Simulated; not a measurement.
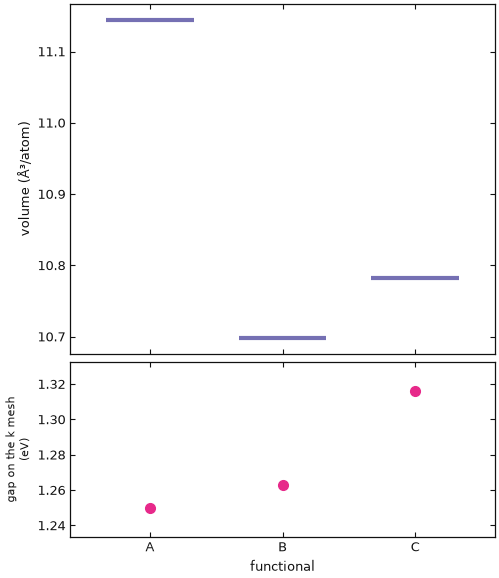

The picture above shows the volume by functional, with the gap on the k mesh below, for NaRhO₂, space group R-3m (No. 166). The labels are replaced by letters. In alphabetical order the cases are: PBE; PBE+D3(BJ); PBEsol.

The cell holds 4 atoms.

Calculation: volume and cell lengths of one structure relaxed by several density functionals; plane waves with PAW datasets, Γ-centred k mesh. All runs: no spin polarisation.

occupations Gaussian; smearing width 0.02 eV.

The space group named is that of the starting cell.

Question: Which letter stands for which functional?

Answer: A: PBE (11.1 Å³/atom); B: PBEsol (10.7 Å³/atom); C: PBE+D3(BJ) (10.8 Å³/atom).

Timing: 3 of the runs behind this (inputs of 4 atoms) took 50 to 54 s of wall time each, on one thread of Arm Neoverse V2. The hosts were shared, and the program was a development build.
